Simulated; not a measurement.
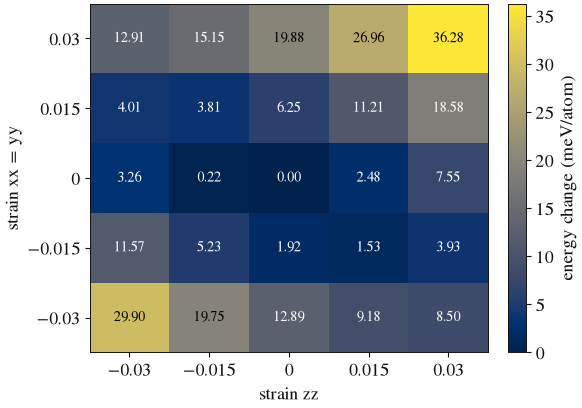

The plot gives the computed map of the energy change over strain zz and strain xx = yy.

Method: biaxial strain in the xy plane and strain along z of a crystal, fractional coordinates fixed, by plane-wave density functional theory with PAW datasets, free energies less that of the undisturbed cell, pressure positive in compression. Level: r2SCAN, no spin polarisation.

### For which of these solids was it computed?
A. CsCdCl₃, Pm-3m (No. 221), 28.1 Å³/atom
B. PbF₂, Fm-3m (No. 225), 17.5 Å³/atom
C. NbRu, Pm-3m (No. 221), 16.1 Å³/atom

B, PbF₂: energy change from 0.00 meV/atom to 36.28 meV/atom. The others give: CsCdCl₃, energy change from −3.25 meV/atom to 52.86 meV/atom; NbRu, energy change from −22 meV/atom to 134 meV/atom.

For CsCdCl₃, limits of the calculation: reference crystal is not relaxed.

For NbRu, limits of the calculation: reference crystal is not relaxed.

For PbF₂, limits of the calculation: reference crystal is not relaxed.

Time and hardware: 72 of the runs behind this (r2SCAN single point; inputs of 2 to 5 atoms) needed 4.9 to 37 s of wall time each (median 25 s), on one thread of Arm Neoverse V1. The hosts were shared with other jobs. The program was a development build.
